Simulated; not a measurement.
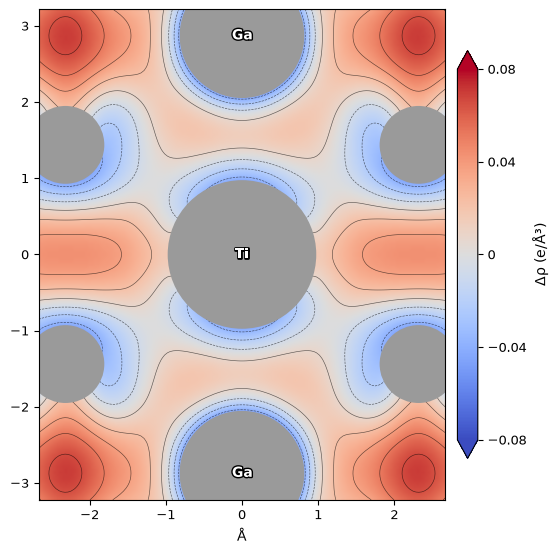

*Ti$_{3}$Ga. Density of the crystal less the sum of free-atom densities: a map on the (11̄0) plane of the conventional cell, with grey discs over the atomic cores. Cores are masked to 1.0 Å (Ti) and 0.8 Å (Ga).*

Space group P6_3/mmc; not relaxed (largest force 0.3 eV/Å).

Theory: DFT PBE, scalar-relativistic, plane waves, PAW.

Core electrons are frozen (PAW), so the fields are smoothed inside the atomic spheres.

```
Ti Ga
1.0
     5.74200    0.00000    0.00000
    -2.87100    4.97272    0.00000
     0.00000    0.00000    4.63500
Ti Ga
6 2
Cartesian
  2.8710 3.3118 1.1587
  -1.4326 4.1423 3.4762
  1.4384 0.8304 1.1587
  0.0000 1.6609 3.4762
  4.3036 0.8304 1.1587
  1.4326 4.1423 3.4762
  0.0000 3.3152 1.1587
  2.8710 1.6576 3.4762
```

Describe the bonding charge.

Ga–Ti (2.85 Å): Δρ is +0.010 e/Å³ at the midpoint.
Ti–Ti (2.85 Å): Δρ is +0.008 e/Å³ at the midpoint (this contact isn't in the plane drawn).
Over the whole cell, outside the masked cores, the largest gain, 0.07 e/Å³, lies 1.6 Å from a titanium nucleus and 2.2 Å from a gallium one, and the largest loss lies at the edge of the masked core of Ti.
The rearranged charge, half the integral of |Δρ|, is about 0.18 e an atom.

Cost: the run behind this (8 atoms in its input) took 72 s of wall time on 2 threads of Arm Neoverse N1, with a peak memory of 0.64 GiB. Command: `dft run input.yaml --threads 2 --pin off --max-ram 4096MiB --backend cpu --events-out ev --progress --plain --runs-dir out`. The host was shared, so the time is rough. The program was a development build.
